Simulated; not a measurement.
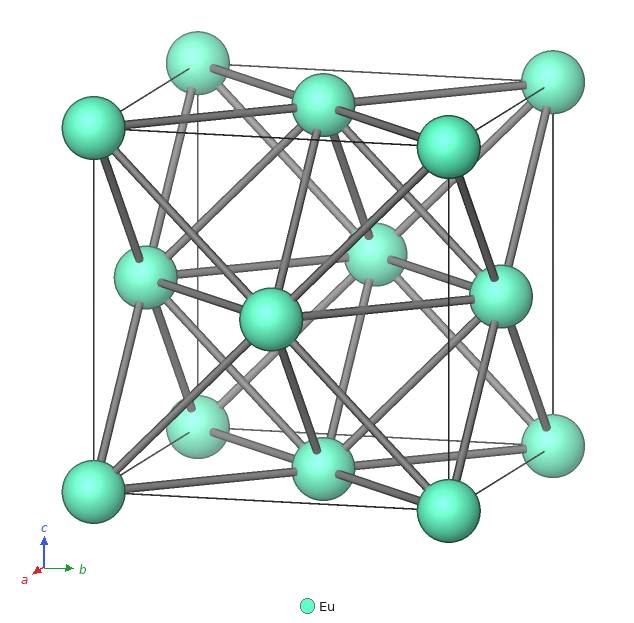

Drawn in the ball-and-stick manner and seen slightly off an axis. The conventional unit cell is outlined; an atom on or near a face, edge or corner is repeated at each equivalent position.

The lattice constants are a = 5.503 Å, b = 5.503 Å, c = 5.503 Å, α = 90.00°, β = 90.00°, γ = 90.00°.

Q: How many atoms are there in one cell?

A: 4 (europium), counting shared atoms by their share.

Q: What lattice type does the structure have?

A: Face-centred cubic.

Q: Determine the space group.

A: Fm-3m (No. 225), with Eu on 4a.

Q: What is the name of this structure type?

A: Face-centred cubic (Cu type).

Q: Does the bonding give isolated units, chains, sheets or a framework?

A: The bonds build a three-dimensional framework.

Provenance: a structure listed in the Materials Project. The cell was then strained or its atoms displaced on purpose. The program was used for an electronic-structure calculation on it.

Time and hardware: the run behind this took 2.8 s of wall time on one thread of AMD EPYC 7B13 (Zen 3), with a peak memory of 0.38 GiB. The host was shared, and the program was a development build.
